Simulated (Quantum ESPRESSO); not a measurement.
## A series of single points on WSi2

System: WSi2 (I4/mmm, 3 atoms in the cell).
Method: Kohn-Sham DFT of a periodic cell, r2SCAN, SG15 PBE 1.2, no spin polarisation (Quantum ESPRESSO 7.5).

The 7 runs differ only in the geometry, by an even scaling of the cell at fixed fractional positions. The structure derives from an entry of the Crystallography Open Database.

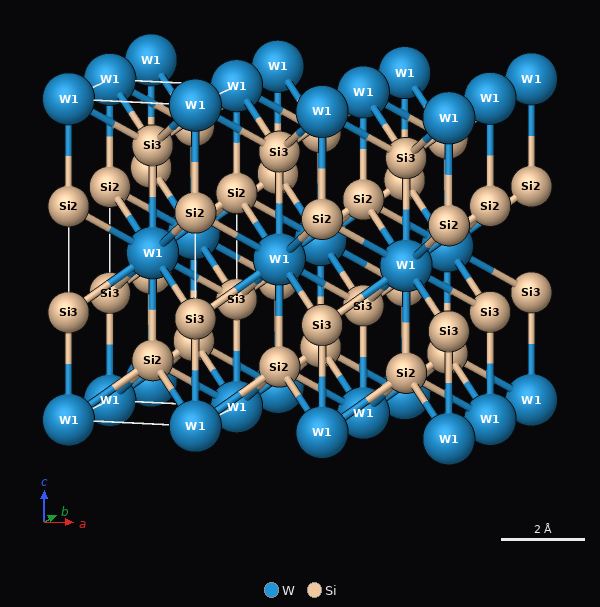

Figure 1. The structure of run 4 (ball-and-stick view of the cell 2 times as large as that of the calculation, set on its symmetry axes, repeated 3 × 2 × 1, seen slightly off an axis; atoms are numbered from 1 in the order of the input).

## Input of run 4
```
&CONTROL
  calculation = 'scf'
  prefix = 'pwscf'
  outdir = './tmp'
  pseudo_dir = './pseudo'
  tstress = .true.
  disk_io = 'nowf'
/
&SYSTEM
  ibrav = 0
  nat = 3
  ntyp = 2
  ecutwfc = 75
  nbnd = 26
  input_dft = 'r2scan'
  occupations = 'smearing'
  smearing = 'fd'
  degauss = 0.00367493
  nosym = .true.
  nr1 = 60
  nr2 = 60
  nr3 = 60
/
&ELECTRONS
  conv_thr = 1d-08
  electron_maxstep = 120
  mixing_beta = 0.5
/
ATOMIC_SPECIES
W    183.8400 W_ONCV_PBE-1.2.upf
Si    28.0850 Si_ONCV_PBE-1.2.upf
CELL_PARAMETERS angstrom
  -1.6069000000    1.6069000000    3.9149500000
   1.6069000000   -1.6069000000    3.9149500000
   1.6069000000    1.6069000000   -3.9149500000
ATOMIC_POSITIONS crystal
W      0.0000000000    0.0000000000    0.0000000000
Si     0.6653000000    0.6653000000    0.0000000000
Si     0.3347000000    0.3347000000    0.0000000000
K_POINTS automatic
5 5 5 0 0 0
```

Command:
```bash
OMP_NUM_THREADS=1 mpirun -n 4 pw.x -nk 2 -in pw.in > pw.out
```

Lattice vectors (Å) and fractional positions of run 4:
```
  -1.606900    1.606900    3.914950
   1.606900   -1.606900    3.914950
   1.606900    1.606900   -3.914950
W   0.000000  0.000000  0.000000
Si  0.665300  0.665300 -0.000000
Si  0.334700  0.334700  0.000000
```

Run 2 differs from it as follows:
```diff
-  -1.6069000000    1.6069000000    3.9149500000
-   1.6069000000   -1.6069000000    3.9149500000
-   1.6069000000    1.6069000000   -3.9149500000
+  -1.5851824729    1.5851824729    3.8620387842
+   1.5851824729   -1.5851824729    3.8620387842
+   1.5851824729    1.5851824729   -3.8620387842
```

## Results, with one run withheld

```tsv
run	volume per atom (Å³)	free energy per atom, from the lowest run given (meV)	pressure (GPa)
1	12.670	19.57	11.48
2	12.939	?	?
3	13.209	0.00	0.51
4	13.479	3.10	−4.14
5	13.748	13.63	−8.32
6	14.018	30.81	−12.07
7	14.287	53.96	−15.42
```

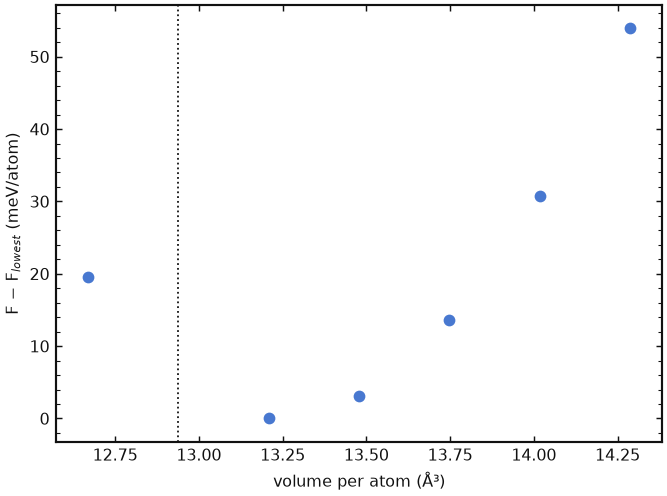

Figure 2. Free energy per atom of the runs given; the dotted line marks run 2.

Fit the runs given and predict run 2.

A cubic polynomial in V^(−2/3) (the Birch–Murnaghan form), fitted to the 6 runs given, misses them by at most 0.02 meV per atom. With x = V^(−2/3) − 0.17594 Å⁻², it reads F = 5.2076 − 3810.3 x + 6.8903e+05 x² + 6.0824e+05 x³ (meV per atom). At run 2 it gives 5.20 meV per atom, and the run itself gives 5.18. The slope of the fit gives a pressure −dF/dV of 5.73 GPa there, and the run prints 5.70 GPa. The fit has its minimum at 13.238 Å³ per atom, where V d²F/dV² gives 238 GPa. Cell shape and fractional positions are held, so this is the stiffness under even scaling; the relaxed bulk modulus wasn't computed.

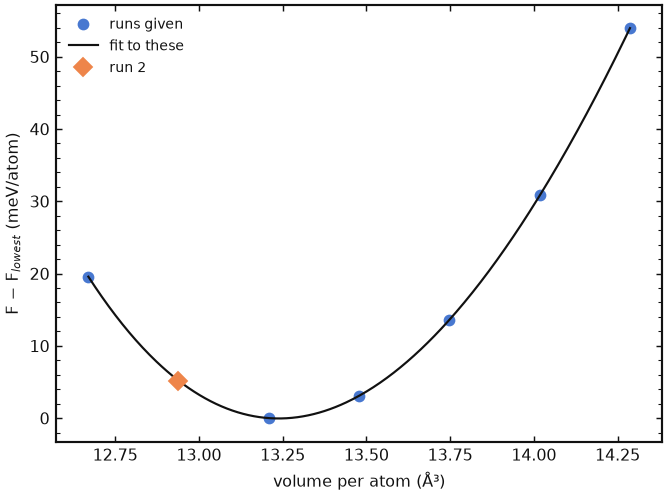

Figure 3. The fit and the withheld run.

## Some lines of the output (run 2)
```
[...]
     total energy              =    -558.40962821 Ry
     total energy              =    -558.63303322 Ry
     total energy              =    -558.63500085 Ry
     total energy              =    -558.64457148 Ry
     total energy              =    -558.64639016 Ry
     total energy              =    -558.64646263 Ry
     total energy              =    -558.64647154 Ry
     total energy              =    -558.64647264 Ry
     total energy              =    -558.64647272 Ry
     the Fermi energy is    22.7142 ev
!    total energy              =    -558.64647273 Ry
     The total energy is F=E-TS. E is the sum of the following terms:
     Computing stress (Cartesian axis) and pressure
          total   stress  (Ry/bohr**3)                   (kbar)     P=       56.99
```

Notes: Further notes kept with the run: potentials made for another functional. Points of doubt noted for this run: coarse mesh; potentials made for another functional. Spin–orbit coupling is left out, which matters for W. The k-point mesh may be coarse for a cell of this size, so the results may not be converged.

Cost: 7 timed runs behind this (r2SCAN single point; inputs of 3 atoms) took 1.9 to 2.2 min of wall time each (median 2 min), on 4 MPI ranks of Intel Xeon 6975P-C (Granite Rapids). The hosts were shared with other jobs.
